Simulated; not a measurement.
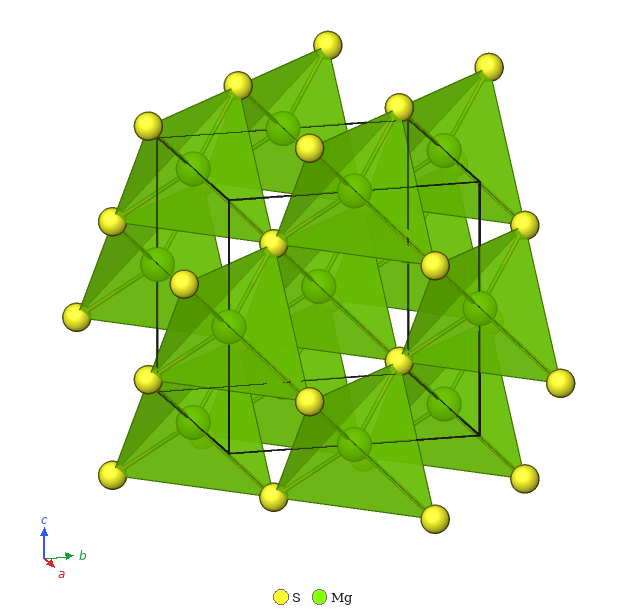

A polyhedral rendering, viewed slightly off an axis. The frame is the drawn cell (a repeat of the simulation cell); atoms at its boundary are shown with their periodic copies. Some neighbours outside the box are added.

MgS, a = 5.662 Å, b = 5.662 Å, c = 5.662 Å, α = 90.00°, β = 90.00°, γ = 90.59°. Strictly the space group is Imm2 (No. 44, within 0.01 Å). It is a distorted form of a face-centred cubic structure, space group F-43m (No. 216) within 0.25 Å: zinc blende (sphalerite type). The structure comes from a structure listed in the Materials Project. The cell was then strained or its atoms displaced on purpose. It was run through an electronic-structure code as a DFT input.

This one geometry was computed with an electronic-structure code (DFT, plane waves, PAW) at three levels of theory: HSE06, PBE and r2SCAN. It was relaxed with r2SCAN and then strained.

Q: How does the band gap change with the level of theory?

A: PBE: a gap of 3.44 eV, direct; r2SCAN: a gap of 4.11 eV, direct; HSE06: a gap of 4.50 eV, direct.

Q: Collect the results in a table.

A:
| level | cutoff (eV) | k-mesh of the run's cell | gap (eV) | pressure (GPa) |
| --- | --- | --- | --- | --- |
| HSE06 | 420 | 6×6×6 | 4.50 | 0.0 |
| PBE | 420 | 8×8×8 | 3.44 | 1.1 |
| r2SCAN | 500 | 8×8×8 | 4.11 | 0.0 |

Gaps are taken on the k-mesh, the band path or extra points of each run.

Wall time of the runs with 2 atoms in the input: PBE single point, 1.3 s; r2SCAN single point, 2.8 s; HSE06 single point, 20 s. They ran on 4 threads of Arm Neoverse V2. Launch command: `dft run input.yaml --threads 4 --pin off --max-ram 4608MiB --backend cpu --events-out ev --progress --plain --runs-dir out`. Each time covers all that its run computed. The hosts were shared, and the program was a development build.
